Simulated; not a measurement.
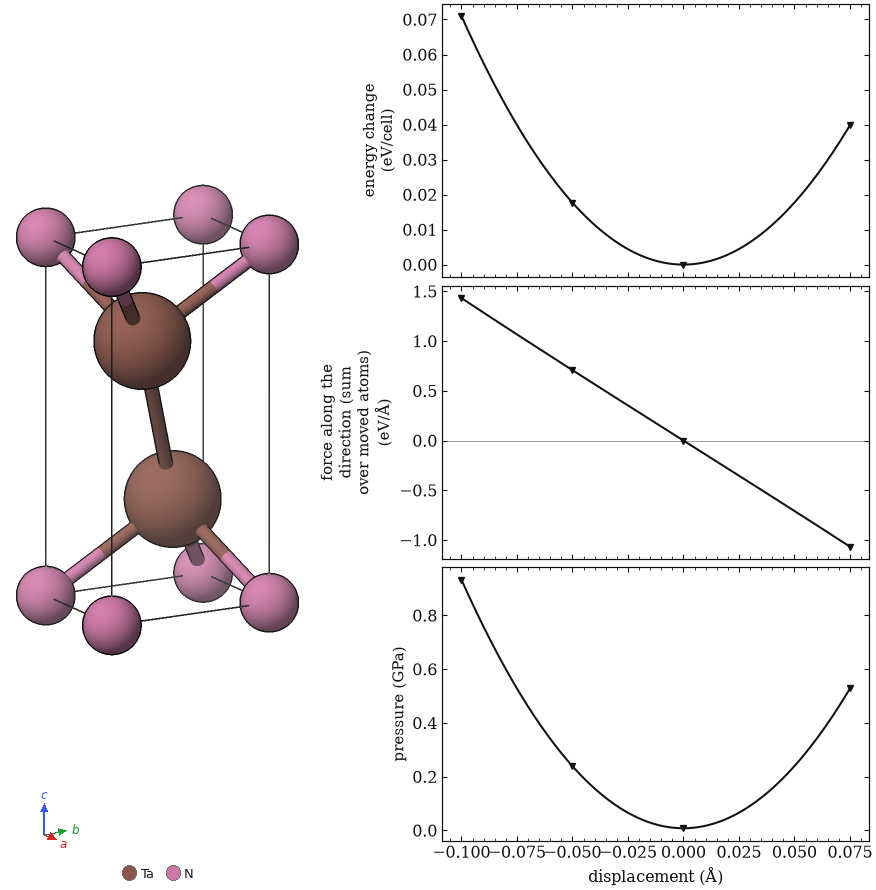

The plot gives the computed energy change, force along the direction (sum over moved atoms) and pressure against displacement for Ta₂N, space group P-3m1 (No. 164). The cell is drawn beside the plot.

Structure:
```xyz
3
Lattice="3.1011 0.0000 0.0000 -1.5506 2.6857 0.0000 0.0000 0.0000 4.8819" Properties=species:S:1:pos:R:3 pbc="T T T"
Ta    1.5506    0.8952    3.6365
Ta    0.0000    1.7904    1.2453
N     0.0000    0.0000    0.0000
```

Computed with an electronic-structure code: all atoms of one element of a crystal moved along a line, all else fixed, by plane-wave density functional theory with PAW datasets, free energies less that of the undisturbed cell, pressure positive in compression; scalar-relativistic. Level: PBE, no spin polarisation.

wave cutoff 420 eV; k mesh 18×18×10; occupations Gaussian; smearing width 0.15 eV; k shift (0, 0, 0) (mesh steps); start relaxed; moved element Ta; direction (0, −0.5994, −0.8005) (Cartesian unit vector).

Q: Does the undistorted structure sit at the bottom of the curve?

A: Yes: the energy rises on both sides of the starting structure, which is therefore a minimum along this path.

Q: How does the force along the direction (sum over moved atoms) vary with displacement?

A: It falls from 1.43 eV/Å at displacement −0.100 Å to −1.07 eV/Å at 0.075 Å, and changes sign near 0.000 Å.

Q: How does the pressure vary with displacement?

A: It goes from 0.933 GPa at displacement −0.100 Å to 0.528 GPa at 0.075 Å, not monotonically, with a low of 0.008 GPa at 0.000 Å.

Note: no spin polarisation, a magnetic state may lie lower.

Timing: 4 of the runs behind this (PBE single point; inputs of 3 atoms) took 15 to 76 s of wall time each, on one thread of Intel Xeon Platinum 8259CL (Skylake/Cascade Lake). Launch command: `dft run input.yaml --threads 1 --pin off --max-ram 2560MiB --backend cpu --events-out ev --progress --plain --runs-dir out`. The hosts were shared with other jobs. The program was a development build.
